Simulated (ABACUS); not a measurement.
**Electronic-structure run, with input and output: NaCl (part 2 of 2)**

The same run, continued: NaCl (2 atoms in the cell); Kohn-Sham DFT of a periodic cell, BP86, SSSP 1.3 efficiency PBE, no spin polarisation (ABACUS 3.10.1); cutoff 748.31 eV, 6×6×6 k-mesh, fermi-dirac of 0.05 eV. The structure derives from a Materials Project entry.

Geometry of the input (Å; fractional positions):
```
0.0000  2.7941  2.7941
2.7941  0.0000  2.7941
2.7941  2.7941  0.0000
Cl 0.5000  0.5000  0.5000
Na 0.0000  0.0000  0.0000
```

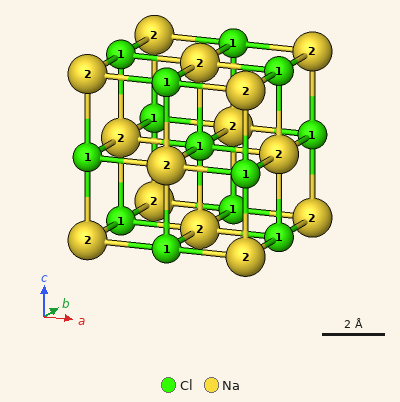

The structure as given in the input (ball-and-stick view of the cell 4 times as large as that of the calculation, set on its symmetry axes, seen slightly off an axis; atoms are numbered from 1 in the order of the input).

**The program's output, continued**
```
 Notice: Threshold on eigenvalues was too large.
 hsover_error=0.16 > DRHO=0.0477519
 Origin diag ethr = 0.01
 New diag ethr = 0.000298449

 Density error is 0.047372692533
                          Error Threshold = 0.000298449319933
----------------------------------------------------------
     Energy           Rydberg                 eV
----------------------------------------------------------
 E_KohnSham     -129.0669485801      -1756.0459241626
 E_Harris       -129.0557923487      -1755.8941358470
 E_Fermi        0.1177707401         1.6023531228
----------------------------------------------------------

 PW ALGORITHM --------------- ION=   1  ELEC=   2--------------------------------

 Density error is 0.00326493843048
                          Error Threshold = 0.000296079328331
----------------------------------------------------------
     Energy           Rydberg                 eV
----------------------------------------------------------
 E_KohnSham     -129.0778017417      -1756.1935890021
 E_Harris       -129.1464797347      -1757.1280010332
 E_Fermi        0.2734849264         3.7209533164
----------------------------------------------------------

 PW ALGORITHM --------------- ION=   1  ELEC=   3--------------------------------

 Density error is 0.000349923060634
                          Error Threshold = 2.04058651905e-05
----------------------------------------------------------
     Energy           Rydberg                 eV
----------------------------------------------------------
 E_KohnSham     -129.0783248282      -1756.2007059586
 E_Harris       -129.1083156460      -1756.6087519685
 E_Fermi        0.2756802493         3.7508222170
----------------------------------------------------------

 PW ALGORITHM --------------- ION=   1  ELEC=   4--------------------------------

 Density error is 1.98238335583e-06
                          Error Threshold = 2.18701912896e-06
----------------------------------------------------------
     Energy           Rydberg                 eV
----------------------------------------------------------
 E_KohnSham     -129.0783568166      -1756.2011411834
 E_Harris       -129.0694746718      -1756.0802934029
 E_Fermi        0.2759827556         3.7549380254
----------------------------------------------------------

 PW ALGORITHM --------------- ION=   1  ELEC=   5--------------------------------

 Density error is 2.51258610991e-07
                          Error Threshold = 1.23898959739e-08
----------------------------------------------------------
     Energy           Rydberg                 eV
----------------------------------------------------------
 E_KohnSham     -129.0783582127      -1756.2011601772
 E_Harris       -129.0775516017      -1756.1901856720
 E_Fermi        0.2760831336         3.7563037389
----------------------------------------------------------

 PW ALGORITHM --------------- ION=   1  ELEC=   6--------------------------------

 Density error is 3.15283918686e-08
                          Error Threshold = 1.57036631869e-09
----------------------------------------------------------
     Energy           Rydberg                 eV
----------------------------------------------------------
 E_KohnSham     -129.0783582910      -1756.2011612425
 E_Harris       -129.0788640158      -1756.2080419826
 E_Fermi        0.2760403313         3.7557213839
----------------------------------------------------------

 PW ALGORITHM --------------- ION=   1  ELEC=   7--------------------------------

 Density error is 1.52500887688e-10
                          Error Threshold = 1.97052449179e-10
----------------------------------------------------------
     Energy           Rydberg                 eV
----------------------------------------------------------
 E_KohnSham     -129.0783582963      -1756.2011613157
 E_KS(sigma->0) -129.0783582963      -1756.2011613157
 E_Harris       -129.0783233801      -1756.2006862559
 E_band         -17.2532316784       -234.7422597399
 E_one_elec     -80.6157997599       -1096.8342255623
 E_Hartree      45.0720547611        613.2367653188
 E_xc           -24.0898753183       -327.7595684389
 E_Ewald        -69.4447379791       -944.8441326334
 E_entropy(-TS) 0.0000000000         0.0000000000
 E_descf        0.0000000000         0.0000000000
 E_exx          0.0000000000         0.0000000000
 E_Fermi        0.2760440427         3.7557718800
----------------------------------------------------------

 charge density convergence is achieved
 final etot is -1756.2011613 eV
 EFERMI = 3.75577188 eV

 STATE ENERGY(eV) AND OCCUPATIONS    NSPIN == 1
 1/4 kpoint (Cartesian) = 0.0000 0.0000 0.0000 (2085 pws)
       1       -47.7753     0.00925926
       2       -19.6901     0.00925926
       3       -19.6901     0.00925926
       4       -19.6901     0.00925926
       5       -11.6154     0.00925926
       6        1.11146     0.00925926
       7        1.11146     0.00925926
       8        1.11146     0.00925926
       9        6.33245    3.85341e-25
      10        12.1453    1.24672e-75
      11        12.1453    1.24672e-75
      12        12.1453    1.24672e-75
      13        14.2475        0.00000
      14        14.2475        0.00000
      15        16.1935        0.00000
      16        18.5429        0.00000
      17        18.5429        0.00000
      18        18.5429        0.00000

 2/4 kpoint (Cartesian) = 0.11785 0.11785 0.11785 (2022 pws)
       1       -47.7751      0.0740741
       2       -19.6985      0.0740741
       3       -19.6907      0.0740741
       4       -19.6907      0.0740741
       5       -11.5286      0.0740741
       6       0.483453      0.0740741
       7        1.03716      0.0740741
       8        1.03716      0.0740741
       9        7.16098    1.96052e-31
      10        11.4181    2.06800e-68
      11        12.4390    2.80621e-77
      12        12.4390    2.80621e-77
      13        13.9787        0.00000
      14        13.9787        0.00000
      15        17.3247        0.00000
      16        18.6466        0.00000
      17        19.8152        0.00000
      18        19.8152        0.00000

 3/4 kpoint (Cartesian) = 0.23570 0.23570 0.23570 (2030 pws)
       1       -47.7747      0.0740741
       2       -19.7149      0.0740741
       3       -19.6919      0.0740741
       4       -19.6919      0.0740741
       5       -11.3470      0.0740741
       6      -0.489439      0.0740741
       7       0.895737      0.0740741
       8       0.895737      0.0740741
       9        8.24143    8.08592e-41
      10        11.3254    1.31970e-67
      11        12.2798    6.77487e-76
      12        12.2798    6.77487e-76
      13        15.0758        0.00000
      14        15.0758        0.00000
      15        16.6278        0.00000
      16        20.4028        0.00000
      17        21.2798        0.00000
      18        21.2798        0.00000

 4/4 kpoint (Cartesian) = 0.35355 0.35355 0.35355 (2036 pws)
       1       -47.7744      0.0370370
       2       -19.7231      0.0370370
       3       -19.6924      0.0370370
       4       -19.6924      0.0370370
       5       -11.2518      0.0370370
       6      -0.901751      0.0370370
       7       0.828266      0.0370370
       8       0.828266      0.0370370
       9        8.41425    1.27529e-42
      10        12.0051    8.24380e-74
      11        12.0573    2.90049e-74
      12        12.0573    2.90049e-74
      13        16.3604        0.00000
      14        17.0238        0.00000
      15        17.0238        0.00000
      16        18.5583        0.00000
      17        18.5583        0.00000
      18        18.6338        0.00000

------------------------------------------------------------------------------------------
 TOTAL-FORCE (eV/Angstrom)
------------------------------------------------------------------------------------------
                       Cl1         0.0000000000         0.0000000000         0.0000000000
                       Na1         0.0000000000         0.0000000000         0.0000000000
------------------------------------------------------------------------------------------

----------------------------------------------------------------
 TOTAL-STRESS (KBAR)
----------------------------------------------------------------
        18.8196042150        -0.0000000000         0.0000000000
         0.0000000000        18.8196042150         0.0000000000
        -0.0000000000         0.0000000000        18.8196042150
----------------------------------------------------------------
 TOTAL-PRESSURE: 18.819604 KBAR

 --------------------------------------------
 !FINAL_ETOT_IS -1756.2011613157310421 eV
 --------------------------------------------
```

**Standard output**
```
ABACUS v3.10.1

               Atomic-orbital Based Ab-initio Computation at UStc

 dft_functional readin is: GGA_X_B88+GGA_C_P86
 dft_functional in pseudopot file is: PBE
 Please make sure this is what you need
 dft_functional readin is: GGA_X_B88+GGA_C_P86
 dft_functional in pseudopot file is: PBE
 Please make sure this is what you need

%%%%%%%%%%%%%%%%%%%%%%%%%%%%%%%%%%%%%%%%%%%%%%%%%%%%%%%%%%%%%%%%%%%%%%%%%%%%%%%%%%%%%%%%%%%%%%%%%%%%%%%%%
 Warning: the number of valence electrons in pseudopotential > 1 for Na: [Ne] 3s1
 Pseudopotentials with additional electrons can yield (more) accurate outcomes, but may be less efficient.
 If you're confident that your chosen pseudopotential is appropriate, you can safely ignore this warning.
%%%%%%%%%%%%%%%%%%%%%%%%%%%%%%%%%%%%%%%%%%%%%%%%%%%%%%%%%%%%%%%%%%%%%%%%%%%%%%%%%%%%%%%%%%%%%%%%%%%%%%%%%

 UNIFORM GRID DIM        : 36 * 36 * 36
 UNIFORM GRID DIM(BIG)   : 50 * 50 * 50
 UNIFORM GRID DIM(DENSE) : 50 * 50 * 50
func,idGGA_X_B88 106
func,idGGA_C_P86 132
 ---------------------------------------------------------
 Self-consistent calculations for electrons
 ---------------------------------------------------------
 SPIN    KPOINTS         PROCESSORS  THREADS
 1       16              4           4
 ---------------------------------------------------------
 Use plane wave basis
 ---------------------------------------------------------
 ELEMENT NATOM       XC
 Cl      1
 Na      1
 ---------------------------------------------------------
 Initial plane wave basis and FFT box
 ---------------------------------------------------------
 -------------------------------------------
 SELF-CONSISTENT :
 -------------------------------------------
 START CHARGE      : atomic
 ITER       ETOT/eV          EDIFF/eV         DRHO
 DA1     -1.75604592e+03   0.00000000e+00   4.7373e-02
 DA2     -1.75619359e+03  -1.47664839e-01   3.2649e-03
 DA3     -1.75620071e+03  -7.11695654e-03   3.4992e-04
 DA4     -1.75620114e+03  -4.35224831e-04   1.9824e-06
 DA5     -1.75620116e+03  -1.89938211e-05   2.5126e-07
 DA6     -1.75620116e+03  -1.06521582e-06   3.1528e-08
 DA7     -1.75620116e+03  -7.32663575e-08   1.5250e-10
----------------------------------------------------------------
 TOTAL-STRESS (KBAR)
----------------------------------------------------------------
        18.8196042150        -0.0000000000         0.0000000000
         0.0000000000        18.8196042150         0.0000000000
        -0.0000000000         0.0000000000        18.8196042150
----------------------------------------------------------------
 TOTAL-PRESSURE: 18.819604 KBAR
```

**Key numbers**

| quantity | value |
| --- | --- |
| outcome | converged |
| space group (tolerance 0.01 Å) | Fm-3m (225) |
| electrons treated | 16 |
| free energy | −1756.2012 eV |
| Fermi energy of the self-consistent step | 3.756 eV |
| gap on the k-point mesh | 5.22 eV |
| pressure | 1.88 GPa |
| largest force (length of the vector) | under 0.001 eV/Å |
| hardware | 4 threads of Intel Xeon @ 2.90GHz (Ice Lake), 16 GiB of memory available, shared host |
